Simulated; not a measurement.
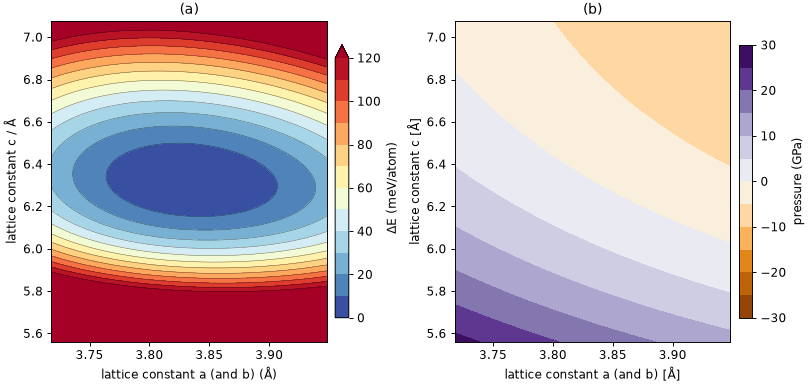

GaP (P6_3mc, No. 186; 4 atoms in the cell). The energy is mapped over the lattice constants a and c of the conventional cell. First axis: lattice constant a (and b). Second axis: lattice constant c. Nothing is relaxed (fractional coordinates fixed). The grid has 7 × 7 points. Points are written as (first, second). All energies are given in meV/atom relative to the lowest grid point. The band gap closes in part of the range. Method: DFT PBEsol, scalar-relativistic, plane waves, PAW. Settings: cutoff 420 eV, k-mesh 9×9×4 in the order of the run's cell vectors, gaussian smearing 0.05 eV, no spin polarisation.

Panel (a) is the energy and panel (b) the computed pressure on the same grid.

Drawn: filled contours, one colour for all values above the top of the scale. Between grid points the surface is interpolated.

Question: How does the pressure vary over the map, and what is it at the lowest grid point?

Answer: It runs from −9.2 GPa at (3.948 Å, 7.077 Å) to 26.7 GPa at (3.718 Å, 5.561 Å). At the lowest grid point, (3.833 Å, 6.319 Å), it is 0.0 GPa.

PAW datasets: the set soft_1.

Cost: the run behind this (4 atoms in its input) took 10 min of wall time on one thread of Arm Neoverse N1. The command was `dft run input.yaml --threads 1 --pin off --max-ram 2048MiB --backend cpu --events-out ev --progress --plain --runs-dir out`. The host was shared with other jobs. The program was a development build.
